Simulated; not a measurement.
A series of calculations on Al$_{2}$Ru

**1. Vibrations**

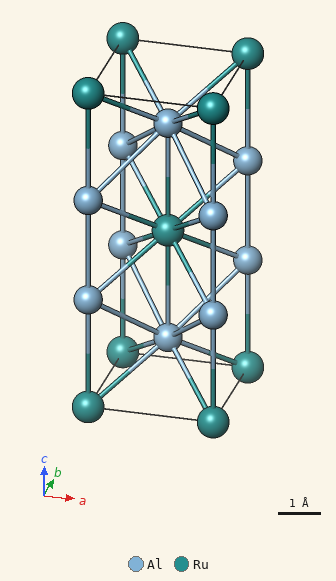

Phonons of solid Al2Ru at 1.02 times its rest volume, space group I4/mmm (No. 139), at the zone centre. A ball-and-stick model of the conventional cell (2 times the calculation's cell), seen from a free direction. Lengths and directions refer to the drawn axes.

The calculation used DFT LDA, scalar-relativistic, plane waves, PAW. (plane-wave cutoff 420 eV; k-point mesh 18 × 18 × 18; occupations fermi dirac; smearing width 0.15 eV; no spin polarisation)

The frequencies depend somewhat on the k-mesh and the smearing.

### List the optical modes.

The calculation's cell holds 3 atoms, so there are 6 optical modes, in 4 levels. The optical modes span A₂u + E_u + E_g + A₁g. No level is unstable.

```csv
level,symmetry,frequency (cm⁻¹),activity
1,A₂u,243,infrared-active
2,E_u,256,infrared-active
3,E_g,320,Raman-active
4,A₁g,438,Raman-active
```

In this calculation the crystal has no gap, so free carriers would screen its infrared response.

The displacement patterns (one member of each degenerate set):

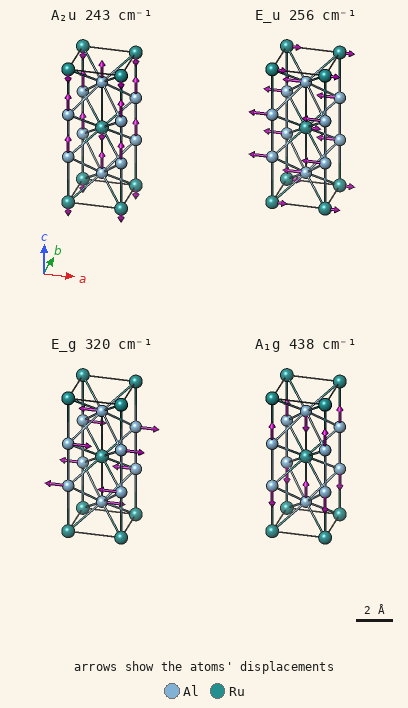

**2. Vibrations**

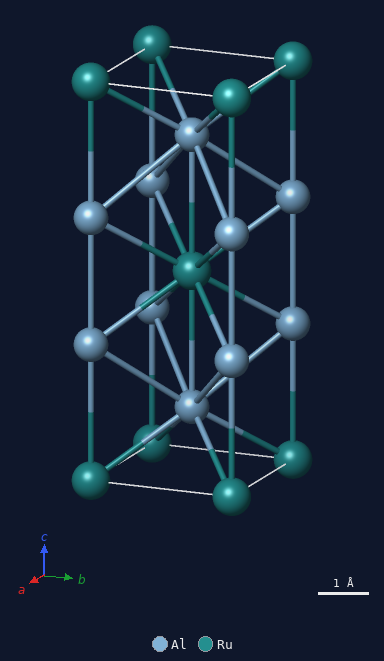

Normal modes of crystalline Al2Ru, space group I4/mmm (No. 139), at the zone centre. The picture is a ball-and-stick view of the conventional cell (2 times the calculation's cell), seen slightly off an axis. Lengths and directions refer to the drawn axes.

These are results of an electronic-structure code, DFT PBEsol, scalar-relativistic, plane waves, PAW, not measurements. (plane-wave cutoff 420 eV; k-point mesh 18 × 18 × 18; occupations fermi dirac; smearing width 0.15 eV; no spin polarisation)

The frequencies depend somewhat on the k-mesh and the smearing.

Q: Which optical modes does it have, at what frequencies, and is it stable there?

A: The calculation's cell holds 3 atoms, so there are 6 optical modes, in 4 levels. The optical modes span A₂u + E_u + E_g + A₁g. No level is unstable.

```
level  symmetry  frequency (cm⁻¹)         activity
    1       A₂u               250  infrared-active
    2       E_u               261  infrared-active
    3       E_g               330     Raman-active
    4       A₁g               443     Raman-active
```

In this calculation the crystal has no gap, so free carriers would screen its infrared response.

The modes drawn as arrows (one member of each degenerate set):

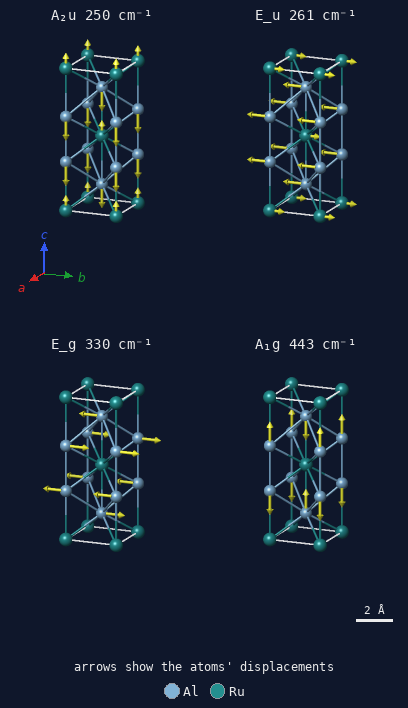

**3. One mode**

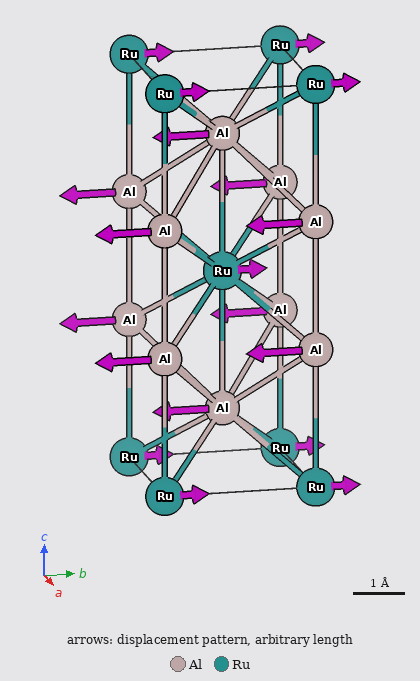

One vibrational mode of crystalline Al$_{2}$Ru at the zone centre. The purple arrows give the relative displacements of the atoms. A ball-and-stick model of the conventional cell (2 times the calculation's cell), seen slightly off an axis. Lengths and directions refer to the drawn axes.

The calculation used DFT LDA, scalar-relativistic, plane waves, PAW.

The input:
```yaml
crystal:
  lattice:
    - [-1.5509858963, 1.5509858963, 4.1709706925]
    - [1.5509858963, -1.5509858963, 4.1709706925]
    - [1.5509858963, 1.5509858963, -4.1709706925]
  atoms:
    - { symbol: Al, position: [0.6589200173, 0.6589200173, 0.0] }
    - { symbol: Al, position: [0.3410799827, 0.3410799827, 0.0] }
    - { symbol: Ru, position: [0.0, 0.0, 0.0] }
basis:
  ecutwfc: 420
kpoints:
  mp_grid: { grid: [18, 18, 18] }
hamiltonian:
  xc: lda
scf:
  occupations: { method: fermi_dirac, width: 0.15 }
output:
  eigenvalues: true
phonons:
  method: dfpt
  eigenvectors: true
```

Command:
```bash
dft run input.yaml --threads 1 --pin off --max-ram 3072MiB --backend cpu --events-out ev --progress --plain --runs-dir out
```

The frequencies depend somewhat on the k-mesh and the smearing.

Give the symmetry, activity and frequency of this mode.

This is the E_u mode (doubly degenerate; one member of the set is drawn) at 265 cm⁻¹, optical level 2 of 4, counted from below, infrared-active by symmetry. The Al sublattice moves against the Ru sublattice, along b; the kinetic energy is shared as Al 65 %, Ru 35 %. In this calculation the crystal has no gap, so free carriers would screen its infrared response.

**4. One mode**

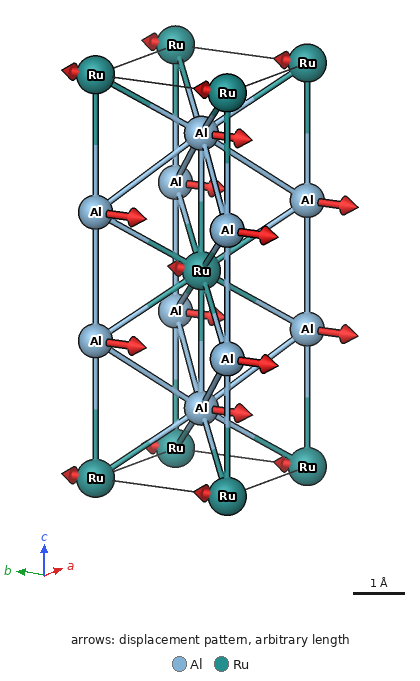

One vibrational mode of crystalline Al₂Ru at 0.98 times its rest volume at the zone centre. The red arrows are the displacements of the atoms (eigenvector over the root of the mass), of arbitrary overall length and sign. Style: ball-and-stick. Shown: the conventional cell (2 times the calculation's cell), from a free direction. Lengths and directions refer to the drawn axes.

All numbers below come from DFT LDA, scalar-relativistic, plane waves, PAW. Set-up: plane-wave cutoff 420 eV; k-point mesh 18 × 18 × 18; occupations fermi dirac; smearing width 0.15 eV; no spin polarisation.

The frequencies depend somewhat on the k-mesh and the smearing.

Q: Describe the mode and give its frequency.

A: This is the E_u mode (doubly degenerate; one member of the set is drawn) at 275 cm⁻¹, optical level 2 of 4, counted from below, infrared-active by symmetry. The Al sublattice moves against the Ru sublattice, along b; the kinetic energy is shared as Al 65 %, Ru 35 %. In this calculation the crystal has no gap, so free carriers would screen its infrared response.

**5. Softest mode**

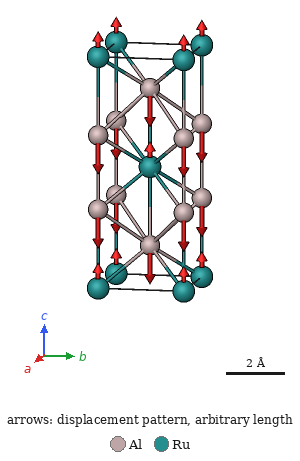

The lowest optical mode of crystalline Al2Ru relaxed at 15 GPa, space group I4/mmm (No. 139), at the zone centre. The red arrows give the relative displacements of the atoms. A ball-and-stick model of the conventional cell (2 times the calculation's cell), seen slightly off an axis. Lengths and directions refer to the drawn axes.

Computed with DFT LDA, scalar-relativistic, plane waves, PAW.

The input:
```yaml
crystal:
  lattice:
    - [-1.5163124761, 1.5163124761, 4.0720111355]
    - [1.5163124761, -1.5163124761, 4.0720111355]
    - [1.5163124761, 1.5163124761, -4.0720111355]
  atoms:
    - { symbol: Al, position: [0.6603804046, 0.6603804046, 0.0] }
    - { symbol: Al, position: [0.3396195954, 0.3396195954, 0.0] }
    - { symbol: Ru, position: [0.0, 0.0, 0.0] }
basis:
  ecutwfc: 420
kpoints:
  mp_grid: { grid: [20, 20, 20] }
hamiltonian:
  xc: lda
scf:
  occupations: { method: fermi_dirac, width: 0.15 }
output:
  eigenvalues: true
phonons:
  method: dfpt
  eigenvectors: true
```

Command:
```bash
dft run input.yaml --threads 1 --pin off --max-ram 3072MiB --backend cpu --events-out ev --progress --plain --runs-dir out
```

The frequencies depend somewhat on the k-mesh and the smearing.

**Is this crystal at a minimum with respect to the drawn distortion?**

Yes: this softest mode has a real frequency, and so have all others here. That speaks for this wave vector alone: the rest of the zone isn't judged here. This is the A₂u mode at 295 cm⁻¹, the lowest optical level, infrared-active by symmetry. The Al sublattice moves against the Ru sublattice, along c; the kinetic energy is shared as Al 65 %, Ru 35 %. In this calculation the crystal has no gap, so free carriers would screen its infrared response.

**6. Softest mode**

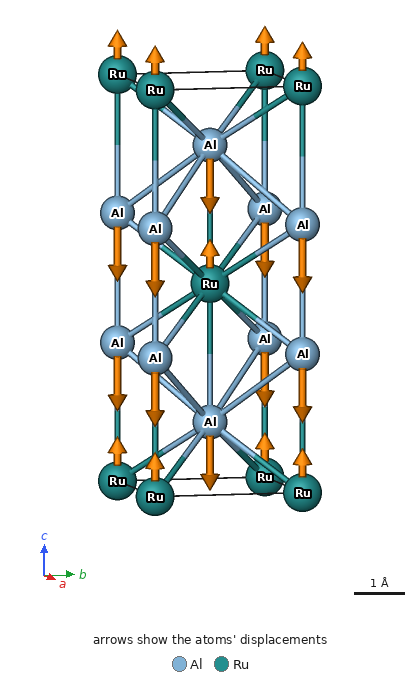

The lowest optical mode of solid Al2Ru relaxed at 5 GPa, space group I4/mmm (No. 139), at the zone centre. The orange arrows give the relative displacements of the atoms. A ball-and-stick model of the conventional cell (2 times the calculation's cell), seen slightly off an axis. Lengths and directions refer to the drawn axes.

Computed with DFT LDA, scalar-relativistic, plane waves, PAW.

Input file:
```yaml
crystal:
  lattice:
    - [-1.5382975371, 1.5382975371, 4.1336283451]
    - [1.5382975371, -1.5382975371, 4.1336283451]
    - [1.5382975371, 1.5382975371, -4.1336283451]
  atoms:
    - { symbol: Al, position: [0.6594943846, 0.6594943846, 0.0] }
    - { symbol: Al, position: [0.3405056154, 0.3405056154, 0.0] }
    - { symbol: Ru, position: [0.0, 0.0, 0.0] }
basis:
  ecutwfc: 420
kpoints:
  mp_grid: { grid: [20, 20, 20] }
hamiltonian:
  xc: lda
scf:
  occupations: { method: fermi_dirac, width: 0.15 }
output:
  eigenvalues: true
phonons:
  method: dfpt
  eigenvectors: true
```

Run as
```bash
dft run input.yaml --threads 1 --pin off --max-ram 3072MiB --backend cpu --events-out ev --progress --plain --runs-dir out
```

The frequencies depend somewhat on the k-mesh and the smearing.

Is the structure stable against all modes at this point?

Answer. Yes: this softest mode has a real frequency, and so have all others here. That speaks for this wave vector alone: the rest of the zone isn't judged here. This is the A₂u mode at 269 cm⁻¹, the lowest optical level, infrared-active by symmetry. The Al sublattice moves against the Ru sublattice, along c; the kinetic energy is shared as Al 65 %, Ru 35 %. In this calculation the crystal has no gap, so free carriers would screen its infrared response.

Wall time of the runs: LDA phonon run (5 runs), 87 s to 2.2 min each on one thread of AMD EPYC 9R45 (Zen 5); PBEsol phonon run, 4.3 min on one thread of Arm Neoverse V2. The times give a sense of scale, and aren't a controlled comparison. The hosts were shared, so the times are rough. The program was a development build.
